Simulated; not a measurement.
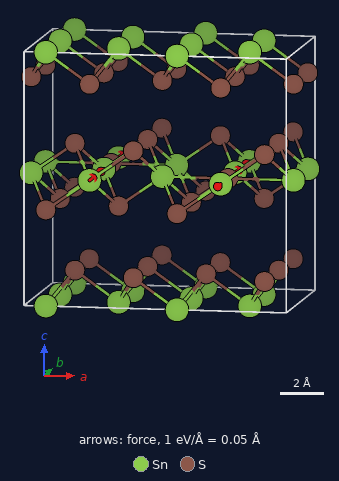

Starting geometry of a defect cell of composition Sn8S15 (cell charge +2) (started half-way along a vacancy jump, in the symmetry of that start) with the computed forces as red arrows. A ball-and-stick model of the conventional cell (2 times the calculation's cell) (origin shifted), seen slightly off an axis. Lengths and directions refer to the drawn axes.

Theory: DFT PBEsol, scalar-relativistic, plane waves, PAW.

The input:
```yaml
crystal:
  lattice:
    - [3.6512249347, -6.3241070968, 0.0]
    - [-7.3024498695, 1.0e-10, 0.0]
    - [0.0, 0.0, -12.1616564084]
  atoms:
    - { symbol: Sn, position: [0.1666666667, 0.3333333333, 0.3749804198] }
    - { symbol: Sn, position: [0.6666666667, 0.3333333333, 0.3749804198] }
    - { symbol: Sn, position: [0.1666666667, 0.8333333333, 0.3749804198] }
    - { symbol: Sn, position: [0.6666666667, 0.8333333333, 0.3749804198] }
    - { symbol: Sn, position: [0.3333333333, 0.1666666667, 0.8749804198] }
    - { symbol: Sn, position: [0.8333333333, 0.1666666667, 0.8749804198] }
    - { symbol: Sn, position: [0.3333333333, 0.6666666667, 0.8749804198] }
    - { symbol: Sn, position: [0.8333333333, 0.6666666667, 0.8749804198] }
    - { symbol: S, position: [0.3333333333, 0.1666666667, 0.2538302146] }
    - { symbol: S, position: [0.8333333333, 0.1666666667, 0.2538302146] }
    - { symbol: S, position: [0.3333333333, 0.6666666667, 0.2538302146] }
    - { symbol: S, position: [0.8333333333, 0.6666666667, 0.2538302146] }
    - { symbol: S, position: [0.0833333333, 0.1666666667, 0.8750087901] }
    - { symbol: S, position: [0.6666666667, 0.3333333333, 0.7538302146] }
    - { symbol: S, position: [0.1666666667, 0.8333333333, 0.7538302146] }
    - { symbol: S, position: [0.6666666667, 0.8333333333, 0.7538302146] }
    - { symbol: S, position: [0.5, 0.0, 0.9961873656] }
    - { symbol: S, position: [0.0, 0.5, 0.9961873656] }
    - { symbol: S, position: [0.5, 0.5, 0.9961873656] }
    - { symbol: S, position: [0.5, 0.5, 0.4961873656] }
    - { symbol: S, position: [1.0, 0.5, 0.4961873656] }
    - { symbol: S, position: [0.5, 1.0, 0.4961873656] }
    - { symbol: S, position: [1.0, 1.0, 0.4961873656] }
total_charge: 2
basis:
  ecutwfc: 420
kpoints:
  mp_grid: { grid: [6, 6, 2] }
hamiltonian:
  xc: pbesol
scf:
  occupations: { method: gaussian, width: 0.05 }
output:
  forces: true
  stress: true
  eigenvalues: true
  write_density: true
  write_potential: true
  elf: true
  volumetric_format: npy
relax:
  adjacent_minimum: "off"
  f_tol: 0.02
  max_steps: 60
  escape_saddle: false
```

Run as
```bash
dft run input.yaml --threads 4 --pin off --max-ram 9216MiB --backend cpu --events-out ev --progress --plain --runs-dir out
```

**What follows when this structure is relaxed?**

It isn't relaxed: the largest force vector, on Sn atoms, is 23.30 eV/Å. The final displacements have little in common with the starting forces (cosine between the two patterns 0.09). The energy falls by 10.484 eV per cell of the calculation in 22 accepted moves (23 points after the start). The largest force component goes from 20 to 0.0072 eV/Å. The line search rejected the trial step at point 17 of the run, counted from 0. The atom that moves furthest is S13 (1.83 Å along [−1 0 2]). Largest moves by element: S 1.83 Å, Sn 0.31 Å. The cell stays as it was. Some distances before and after: Sn7–S13 3.162 → 4.526 Å, Sn5–S13 1.826 → 2.532 Å, Sn8–S13 3.162 → 2.624 Å, Sn5–S17 2.572 → 2.506 Å. Bond angles that change, for instance: Sn5–S13–Sn6 180.0° → 101.2°, S13–Sn5–S17 135.2° → 93.2°, S13–Sn5–S14 135.2° → 170.4°. The run took 13 min on 4 threads of Intel(R) Xeon(R) 6975P-C (Granite Rapids), on a shared host, peak memory 2.6 GiB.

Limits of the set-up: the periodic images lie only 7.3 Å apart, so the values are limited by the cell's size; the cell is charged, on a uniform background, and energies carry no finite-size correction.
